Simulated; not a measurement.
# CsFe2As2 (I4/mmm): a series of runs

One crystal, CsFe2As2, is run at these levels: PBEsol; tasks: relaxation of cell and atoms.

All numbers are computed with an electronic-structure code; they aren't measurements. Logs are shortened: lines on timing, memory, paths and dates and some standing lists are left out, and cuts for length are marked.

**1. The structure**

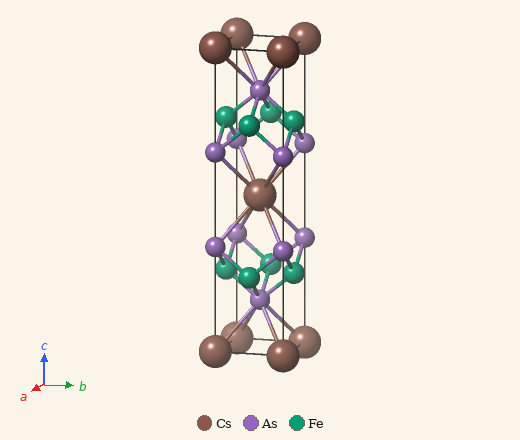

The structure, seen slightly off an axis (caesium brown, arsenic purple, iron teal).

The cell is a database's computed one.

**2. Relaxation of cell and atoms, PBEsol, collinear spin, ferromagnetic start**

Contents of input.yaml:

```yaml
crystal:
  lattice:
    - [-1.8358357573, 1.8358357573, 8.0064421533]
    - [1.8358357573, -1.8358357573, 8.0064421533]
    - [1.8358357573, 1.8358357573, -8.0064421533]
  atoms:
    - { symbol: Cs, position: [0.0, 0.0, 0.0] }
    - { symbol: As, position: [0.34436788, 0.34436788, 0.0] }
    - { symbol: As, position: [0.65563212, 0.65563212, 0.0] }
    - { symbol: Fe, position: [0.25, 0.75, 0.5], spin: 3.0 }
    - { symbol: Fe, position: [0.75, 0.25, 0.5], spin: 3.0 }
hamiltonian:
  xc: pbesol
  pseudopotentials: { kind: paw }
magnetization:
  spin_polarized: true
kpoints:
  mp_grid: { grid: [10, 10, 10] }
scf:
  occupations: { method: fermi_dirac, width: 0.05 }
output:
  forces: true
  stress: true
  eigenvalues: true
relax:
  f_tol: 0.01
  max_steps: 40
  cell: { stress_tol: 0.05 }
```

Potentials or basis: built-in PAW.

Command:

```sh
dft run input.yaml --threads 2 --pin off --max-ram 5632MiB --backend cpu --events-out ev --progress --plain --runs-dir out
```

Standard output:

```text
Warning: RAYON_NUM_THREADS=2 ignored (pool sized by the plan → 2); use --threads N
basis.fft_grid_basis auto: the FFT boxes are laid along the combinations [[1, 0, 1], [0, 1, 1], [0, 0, 1]] of the cell's own vectors, 3.672, 3.672 and 8.417 Å long. The dense box has 25×25×60 points. Along the cell's own vectors, as sized, it would have 60×60×60, 5.76 times as many. Of the 16 symmetry operations that the crystal satisfies within crystal.symmetry.tolerance (time reversal apart; of a slab, those that keep its plane) the dense box along the cell's own vectors carries 16, and the one as laid loses 12 of those. basis.fft_grid_basis: typed keeps the cell's own vectors: state it where this run's energies or levels are differenced outside the engine with another run's, or held beside a run that keeps those vectors.
Engine: dft, aarch64-unknown-linux-gnu
Pseudopotentials: kind: paw
Pseudopotential: Cs, paw, valence charge 9, recommended cutoff 420 eV (normal), Cs.paw
Pseudopotential: As, paw, valence charge 15, recommended cutoff 420 eV (normal), As.paw
Pseudopotential: Fe, paw, valence charge 16, recommended cutoff 420 eV (normal), Fe.paw
Functional definition: PBEsol
  exchange = pbesol_x
  correlation = pbesol_c
Crystal: 5 atoms, lattice volume = 107.936 Å³
Basis set: ecut = 420 eV, 2127 PW (Γ), FFT grids on a1+a3, a2+a3, a3, exchange–correlation on 50×50×120 points (8 copies of the dense FFT grid, shifted against one another)
Bands: 47, of which v1, the nominal top of the filled ones, is band 36 counted from 1 (35 counted from 0)
Symmetry: 16 space group operations
Space group: I4/mmm (ITA 139), of the structure as read, at distance tolerance 4.8e-5 Å
Magnetic group: BNS 139.531 (UNI 1191), of the structure as read, at distance tolerance 4.8e-5 Å
k-points: 102 of 1000
Non-local potential: Cs, projectors of the file, l = 0: 3, l = 1: 2, l = 2: 2, l = 3: 2
Non-local potential: As, projectors of the file, l = 0: 2, l = 1: 2, l = 2: 3, l = 3: 1
Non-local potential: Fe, projectors of the file, l = 0: 3, l = 1: 2, l = 2: 3, l = 3: 1
PAW form: soft (Blöchl's): semilocal exchange-correlation on the pseudo side does not see the compensation charge
PAW frozen core: Cs, regenerated for the run's functional, and the local potential with it (the file was generated under x = pbe(κ = 0.804, μ = 0.2195149727645171), c = pbe(β = 0.06672455060314922))
PAW frozen core: As, regenerated for the run's functional, and the local potential with it (the file was generated under x = pbe(κ = 0.804, μ = 0.2195149727645171), c = pbe(β = 0.06672455060314922))
PAW frozen core: Fe, regenerated for the run's functional, and the local potential with it (the file was generated under x = pbe(κ = 0.804, μ = 0.2195149727645171), c = pbe(β = 0.06672455060314922))
PAW one-centre angular grid: Cs, 194 points (default); XC on 64 Gauss nodes
PAW one-centre angular grid: As, 590 points (default); XC on 64 Gauss nodes
PAW one-centre angular grid: Fe, 590 points (default); XC on 64 Gauss nodes
Initial density: superposition of atomic densities (chi_scale 0.1, normalization cell, long waves kept (reshape's long-wave potential 0.15 eV rms))
Starting moments: Σ|m| = 6 μB on 2 of 5 sites
Initial wavefunctions: pseudopotential atomic-orbital guess
Functional: x = pbesol(κ = 0.804, μ = 0.12345679012345678), c = pbesol(β = 0.046)
SCF iter   1: F=—  HF=-24110.294160 eV  |F-HF|=—  |Δ(HF+E_count)|=         —  Δρ=3.06e-2 (↑3.06e-2 ↓2.33e-2)  dr2=5.66e0  dr2_m=1.49e-1  M=5.012 μB ∫|m|=5.558 μB  β_m=0.30  ethr=3.10e-3  ⟨swp⟩=7.2  Hψ=37301  notcnv=0  defer=45
Mixer restart at iter 1: flushing history
preconditioner: auto → Kerker (q_TF=auto, 2.544 Å⁻¹)  [metal: Δε(μ)=0.001 eV  Ē_g=8.431 eV  σ=0.050 eV  W_gap=0.00  n_scr=34 (ndim 8)  ℏωp=20.5 eV  f_vac=0.002  D(μ)=5.24/eV (n_scr^D=50)]
spin=Collinear: Kerker preconditioning applied to the charge; magnetization (m = ρ↑ − ρ↓) channel mixes plain (no charge-response kernel on spin).
SCF iter   2: F=—  HF=-24109.702987 eV  |F-HF|=—  |Δ(HF+E_count)|=   5.91e-1  Δρ=1.76e-2 (↑1.76e-2 ↓1.65e-2)  dr2=2.65e0  dr2_m=9.66e-2  M=4.862 μB ∫|m|=5.437 μB  β_m=0.47  ethr=3.10e-3  ⟨swp⟩=2.0  Hψ=12787  notcnv=0  defer=630
SCF iter   3: F=—  HF=-24110.291814 eV  |F-HF|=—  |Δ(HF+E_count)|=   5.89e-1  Δρ=1.64e-2 (↑1.64e-2 ↓1.55e-2)  dr2=7.20e-1  dr2_m=1.95e-1  M=4.298 μB ∫|m|=5.036 μB  β_m=0.57  ethr=3.10e-3  ⟨swp⟩=2.6  Hψ=12978  notcnv=0  defer=630
SCF iter   4: F=—  HF=-24110.638877 eV  |F-HF|=—  |Δ(HF+E_count)|=   3.47e-1  Δρ=1.95e-2 (↑1.11e-2 ↓1.95e-2)  dr2=2.59e-1  dr2_m=2.16e-1  M=3.629 μB ∫|m|=4.539 μB  β_m=0.30  ethr=1.01e-3  ⟨swp⟩=2.7  Hψ=14295  notcnv=0  defer=713
SCF iter   5: F=—  HF=-24111.285101 eV  |F-HF|=—  |Δ(HF+E_count)|=         —  Δρ=4.80e-2 (↑4.80e-2 ↓4.16e-2)  dr2=1.03e-1  dr2_m=1.95e0  M=2.190 μB ∫|m|=3.045 μB  β_m=1.00  ethr=3.64e-4  ⟨swp⟩=3.1  Hψ=15029  notcnv=0  defer=713
Mixer restart at iter 5: flushing history
SCF iter   6: F=—  HF=-24111.041912 eV  |F-HF|=—  |Δ(HF+E_count)|=   2.43e-1  Δρ=1.79e-2 (↑2.81e-3 ↓1.79e-2)  dr2=5.04e-1  dr2_m=6.30e-2  M=1.958 μB ∫|m|=2.773 μB  β_m=0.81  ethr=7.04e-5  ⟨swp⟩=3.0  Hψ=20893  notcnv=0  defer=715
[... 95 lines left out ...]
relax step   6: F+E_penalty+E_count = -24111.12873521 eV  Δ(F+E_penalty+E_count) = +4.634e-4 eV  max|allowed force component| = 2.721e-3 eV/Å  Δτ_max = 0.0000 Å  P = -0.000 GPa  Ω = 103.791 Å³  stress off target by 9.71e-3 GPa  SCF on the basis re-selected at this cell (its energy is not comparable with the rows above)  (9 SCF iters)
basis re-selected at this cell: Δ(F+E_penalty+E_count) = +4.634e-4 eV, ΔP = +0.002 GPa vs the last step (what re-selecting the basis moved, of the pressure what is left beyond the Pulay correction that the steps carried, after the strain that the cell walked since its last selection, with what the two solves' SCF thresholds leave and, on support functions, any second-order correction that the steps lacked; it is no measure of the basis error at this ecutwfc). The dense FFT grid was sized anew with the basis: this SCF ran on 25×25×54 points, the steps before it on 25×25×60, so part of this shift can come from that change (see relax.cell in the input reference). This SCF's stress stands 9.71e-3 GPa from its target on what of the cell is left free (relax.cell.stress_tol is 5.00e-2 GPa) and its largest allowed force component is 2.72e-3 eV/Å (relax.f_tol is 1.00e-2 eV/Å): within both
SCF converged after 9 iterations
Magnetization: 1.5441 μB (36.2721 up, 34.7279 down)
Absolute magnetization: 2.1160 μB (∫|ρ↑−ρ↓|, with the PAW one-centre terms)
Spin contamination: 0.0620 ħ² per cell (⟨S²⟩ above its minimum at these occupations)
Per-site moments (μB) at R_I (Å): [(-0.015187259779793922, 1.4659370441837003), (-0.05730429448376031, 0.9537004248380351), (-0.057304294483760294, 0.9537004248380356), (0.8781599839935337, 0.9537004248380351), (0.8781599839935337, 0.9537004248380351)]
Free energy (F): -24111.128735 eV
Harris-Foulkes:  -24111.128735 eV  (|F-HF|=0.00e0)
Internal energy: -24111.093843 eV  (E = F + TS)
E sigma→0 (E₀):  -24111.111289 eV
Entropy (-TS):   -0.034892 eV (-6.978 meV/atom)
Fermi energy:    11.338544 eV
--- Per-component energies (eV) ---
  E_band       = -1072.630676
  E_kinetic    = 1063.224117
  E_local      = -14062.070342  (includes V_loc(G=0)·N_el)
  E_nonlocal   = -867.471974
  E_hartree    = 6771.082689
  E_xc         = -568.370195
  E_vxc        = -593.019430  (∫ρ·V_xc dr)
  E_paw        = -11239.590908  (= ΣΔE_a)
  E_vpaw       = -155.460204  (= ΣTr[D̂ρ^β])
  E_aug_tail   = 0.001628  (compensation charges beyond the density's cutoff)
  E_ewald      = -5210.334279
  E_core_change = 2.435421  (= ΣΔE_core)
  E_smearing   = -0.034892  (= −TS)
  E_closure    = 0.000000  (closes the sum)
  Σ components = -24111.128735   (vs F -24111.128735, Δ=0.00e0)
--- Forces (eV/Å), atoms counted from 1 ---
  atom   1  Cs     0.00000000     0.00000000    -0.00000000
  atom   2  As     0.00000000     0.00000000    -0.00272060
  atom   3  As     0.00000000     0.00000000     0.00272060
  atom   4  Fe     0.00000000    -0.00000000     0.00000000
  atom   5  Fe     0.00000000     0.00000000     0.00000000
  max |Σ_I F_I| component: 8.67e-19 eV/Å
--- Stress (GPa, compression-positive) ---
        0.004703       0.000000       0.000000
        0.000000       0.004703       0.000000
        0.000000      -0.000000      -0.009710
  P = ⅓ Tr σ = -0.0001 GPa (-0.001 kbar)
--- Band table (eV; the first three rows and the last of 204) ---
  k-point 0 ↑: bands = ["-75.5880", "-75.5544", "-41.9550", "-41.9550", "-41.8095", "-41.8095", "-41.6273", "-41.5924", "-23.8554", "-23.8519", "-23.8366", "-23.8355", "-23.8340", "-23.8340", "-23.8335", "-23.8335", "-23.8116", "-23.8116", "-11.1240", "-0.9539", "-0.0820", "2.5511", "2.9071", "2.9071", "6.5092", "7.2463", "7.8351", "7.8351", "8.4081", "9.2925", "9.2925", "10.3800", "10.4510", "10.8762", "11.4287", "11.4287", "11.8624", "12.7565", "13.5386", "14.2075", "14.5553", "14.5553", "15.3129", "16.9196", "17.2806", "17.7396", "17.7396"]
  k-point 1 ↑: bands = ["-75.5863", "-75.5560", "-41.9569", "-41.9399", "-41.8254", "-41.8081", "-41.6255", "-41.5940", "-23.8548", "-23.8517", "-23.8367", "-23.8357", "-23.8343", "-23.8339", "-23.8339", "-23.8336", "-23.8114", "-23.8114", "-11.0821", "-0.8239", "0.0231", "2.5142", "2.6854", "2.7224", "6.7719", "7.3312", "7.6155", "7.9112", "8.5269", "8.8916", "9.2367", "10.4082", "10.4865", "10.7635", "10.9606", "11.0229", "12.1112", "12.8566", "13.4462", "13.7215", "14.5881", "14.6719", "16.3615", "17.1114", "17.2341", "18.1243", "18.5725"]
  k-point 2 ↑: bands = ["-75.5821", "-75.5601", "-41.9619", "-41.9001", "-41.8669", "-41.8046", "-41.6210", "-41.5981", "-23.8533", "-23.8510", "-23.8369", "-23.8362", "-23.8352", "-23.8348", "-23.8339", "-23.8336", "-23.8108", "-23.8108", "-10.9717", "-0.4690", "0.3011", "2.2624", "2.2844", "2.4353", "6.9732", "7.5165", "7.5896", "7.9693", "8.1168", "8.7945", "9.0552", "10.2534", "10.2630", "10.4698", "10.5007", "10.5894", "12.2370", "12.7108", "12.7140", "13.2326", "15.4200", "15.8075", "16.3037", "16.4673", "17.3300", "17.7097", "18.6593"]
  k-point 101 ↓: bands = ["-74.5807", "-74.5461", "-40.9386", "-40.9386", "-40.7860", "-40.7860", "-40.7144", "-40.6781", "-23.8686", "-23.8650", "-23.8519", "-23.8508", "-23.8486", "-23.8486", "-23.8481", "-23.8481", "-23.8277", "-23.8276", "-11.1334", "-1.2068", "0.3181", "2.2085", "2.8973", "2.8973", "7.1423", "7.2610", "8.2893", "8.2893", "8.9478", "9.6607", "9.6607", "10.9345", "11.1597", "11.3651", "12.0355", "12.1991", "12.1991", "12.5764", "13.7008", "14.5028", "14.5028", "15.3722", "16.7480", "16.9183", "17.0288", "18.5909", "19.2457"]
--- Relaxed structure (5 steps of the walk, 5 accepted, 1 SCFs on fresh bases) ---
  F+E_penalty+E_count = -24111.12873521 eV   max|allowed force component| = 2.721e-3 eV/Å   (the final SCF, on the basis selected at the relaxed cell)
  cell:  # Å, volume = 103.7914 Å³
    - [-1.849209615085868, 1.849209615085868, 7.588030996989805]
    - [1.849209615085868, -1.849209615085868, 7.588030996989805]
    - [1.849209615085868, 1.849209615085868, -7.588030996989805]
  atoms:
    - { symbol: Cs, position: [-2.0989514882835684e-20, -2.0989514882835603e-20, 3.766016402232305e-35] }
    - { symbol: As, position: [0.34144151342513224, 0.34144151342513224, -3.8549830257509643e-35] }
    - { symbol: As, position: [0.6585584865748677, 0.6585584865748677, -3.740798343135561e-36] }
    - { symbol: Fe, position: [0.24999999999999997, 0.75, 0.5] }
    - { symbol: Fe, position: [0.75, 0.24999999999999997, 0.5] }
```

Run time: 7.3 min. Hardware: 2 threads of Arm Neoverse N1, shared host; peak memory 1 GiB.

Results:

| Item | Value |
| --- | --- |
| Free energy | -24111.1287 eV |
| Relaxed volume | 20.76 Å³/atom |
| Relaxed cell | a = 8.026 Å, b = 8.026 Å, c = 8.026 Å, α = 153.36°, β = 153.36°, γ = 38.03° |
| Space group after relaxing (to 0.05 Å) | I4/mmm (No. 139) |
| Energy gained by relaxing | 28.4 meV/atom |
| Ionic steps | 6 |
| Pressure after relaxing | 0.0 GPa |
| Band gap on the k mesh | none (metal or under the smearing width) |
| Net moment | 1.54 μB per cell |
| Absolute moment | 2.12 μB per cell |
| Site moments | Cs -0.02; As -0.06; Fe +0.88 μB |

Forces on the atoms (eV/Å):
```
Cs   0.000  0.000  0.000
As   0.000  0.000 -0.003
As   0.000  0.000  0.003
Fe   0.000  0.000  0.000
Fe   0.000  0.000  0.000
```

The path:
```
step  energy change (eV)  largest force (eV/Å)  volume (Å³)
   1              0.0000                0.9409       107.94
   2             -0.1048                0.5023       104.78
   3             -0.1405                0.0504       103.00
   4             -0.1424                0.0059       103.76
   5             -0.1425                0.0028       103.79
   6             -0.1421                0.0027       103.79
```

Final structure:
```
Cs As Fe
1.0
    -1.84921    1.84921    7.58803
     1.84921   -1.84921    7.58803
     1.84921    1.84921   -7.58803
Cs As Fe
1 2 2
Cartesian
  0.0000 0.0000 0.0000
  0.0000 0.0000 5.1817
  0.0000 0.0000 9.9943
  1.8492 0.0000 3.7940
  0.0000 1.8492 3.7940
```

Levels at points of the mesh, in eV from the Fermi level:
Spin up:
```tsv
k point	band 32	band 33	band 34	band 35	band 36	band 37	band 38	band 39	band 40	band 41
(0.00, 0.00, 0.00)	-0.96	-0.89	-0.46	0.09	0.09	0.52	1.42	2.20	2.87	3.22
(0.00, 0.00, -0.50)	-2.08	-1.98	-1.81	-1.07	-0.82	-0.71	-0.71	0.84	1.06	2.77
(0.00, -0.50, 0.00)	-1.64	-1.47	-1.40	-1.10	-1.03	0.94	1.35	2.26	2.49	2.99
(-0.50, -0.50, -0.50)	-0.91	-0.46	-0.34	-0.27	0.19	0.19	0.52	2.35	2.82	2.82
```
Spin down:
| k point | band 31 | band 32 | band 33 | band 34 | band 35 | band 36 | band 37 | band 38 |
| --- | --- | --- | --- | --- | --- | --- | --- | --- |
| (0.00, 0.00, 0.00) | -1.77 | -0.63 | -0.37 | 0.70 | 0.78 | 0.78 | 1.24 | 1.53 |
| (0.00, 0.00, -0.50) | -1.62 | -1.55 | -1.49 | -1.40 | -0.16 | 0.02 | 0.30 | 0.30 |
| (0.00, -0.50, 0.00) | -0.95 | -0.94 | -0.59 | -0.51 | -0.44 | -0.40 | 1.41 | 1.81 |
| (-0.50, -0.50, -0.50) | -1.68 | -0.40 | -0.18 | 0.03 | 0.70 | 0.86 | 0.86 | 1.24 |

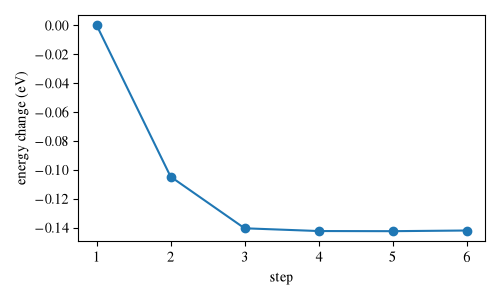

Energy along the run.

Caveat: the plane-wave basis is chosen anew once the cell has moved, so the energies of steps on either side of that aren't comparable; only a ferromagnetic start was run, and an antiferromagnetic order may lie lower in energy; the PAW data sets come from PBE, with cores solved anew for the run's functional, which leaves a small shift of forces and pressure.

[end of part 1 of 3]
